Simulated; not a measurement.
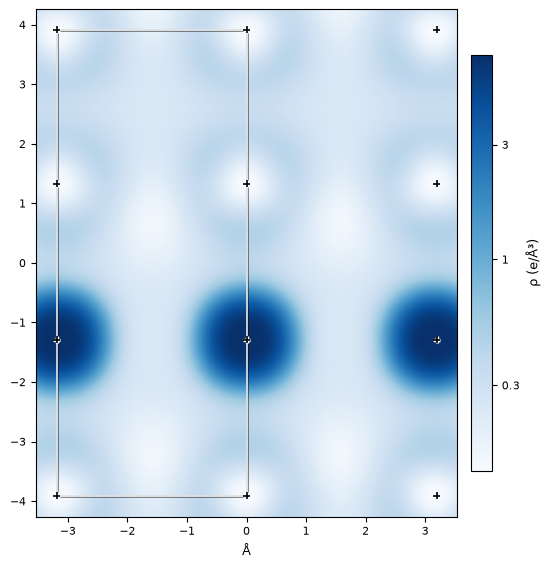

The valence pseudo-density on a plane through atoms (crosses mark nuclei in the plane).

The calculation used an electronic-structure code, DFT PBEsol, scalar-relativistic, plane waves, PAW.

Candidates:
A. Ti₁₂C (slab), a = 5.74 Å, b = 5.74 Å, c = 19.27 Å, α = 90.00°, β = 90.00°, γ = 90.00°. A point of a scan over the structure, not its minimum; not relaxed (largest force 0.9 eV/Å); computed without spin polarisation; PAW files of the earlier set (soft_1).
B. Si₂Mo, a = 8.45 Å, b = 3.19 Å, c = 3.19 Å, α = 90.00°, β = 112.19°, γ = 90.00°. Space group C2/m; a point of a scan over the structure, not its minimum; not relaxed (largest force 0.3 eV/Å); computed without spin polarisation; PAW files of the earlier set (soft_1).

Which candidate gave the map?

Candidate B: Si₂Mo on the (101̄) plane of the conventional cell, which holds Si and Mo.

Wall times: PBEsol single point (3 atoms), 41 s; PBEsol relaxation (13 atoms), 3.4 min. They ran on 2 threads of Arm Neoverse V1. This isn't a like-for-like benchmark. The hosts were shared with other jobs. The program was a development build.
